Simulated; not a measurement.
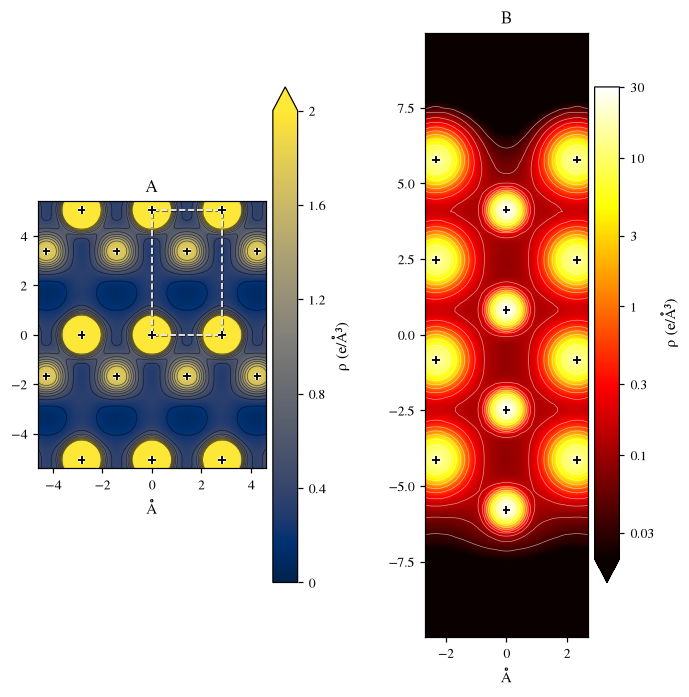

The valence charge density (pseudo) of 2 systems, each on a plane through atoms (crosses mark nuclei in the plane).

The calculation used DFT PBE, scalar-relativistic, plane waves, PAW.

System 1: WC, the (110) plane of the conventional cell. Space group P-6m2.

System 2: MgAu (slab), the (110) plane of the calculation cell, a cut from vacuum to vacuum. Not relaxed (largest force component 0.6 eV/Å).

```yaml
crystal:
  lattice:
    - [3.30552, 0.00000, 0.00000]
    - [0.00000, 3.30552, 0.00000]
    - [0.00000, 0.00000, 26.56932]
  atoms:
    - { symbol: Mg, position: [0.50000, 0.50000, 0.28228] }
    - { symbol: Au, position: [0.00000, 0.00000, 0.34449] }
    - { symbol: Mg, position: [0.50000, 0.50000, 0.40669] }
    - { symbol: Au, position: [0.00000, 0.00000, 0.46890] }
    - { symbol: Mg, position: [0.50000, 0.50000, 0.53110] }
    - { symbol: Au, position: [0.00000, 0.00000, 0.59331] }
    - { symbol: Mg, position: [0.50000, 0.50000, 0.65551] }
    - { symbol: Au, position: [0.00000, 0.00000, 0.71772] }
```

Match each panel to its system.

Panel A is system 1, WC: the plane holds W and C. W–C (2.21 Å): ρ at the midpoint is about 0.65 e/Å³. Panel B is system 2, MgAu: the plane holds Mg and Au. Mg–Au (2.86 Å): ρ at the midpoint is about 0.22 e/Å³, with its minimum of 0.14 e/Å³ about 1.1 Å from Mg.

Wall times: PBE cell relaxation (2 atoms), 17 s on 2 threads of Intel Xeon Platinum 8488C (Sapphire Rapids); PBE single point (8 atoms), 26 s on 2 threads of Arm Neoverse V1. Launch command: `dft run input.yaml --threads 2 --pin off --max-ram 5632MiB --backend cpu --events-out ev --progress --plain --runs-dir out`. The times give a sense of scale, and aren't a controlled comparison. The hosts were shared with other jobs. The program was a development build.
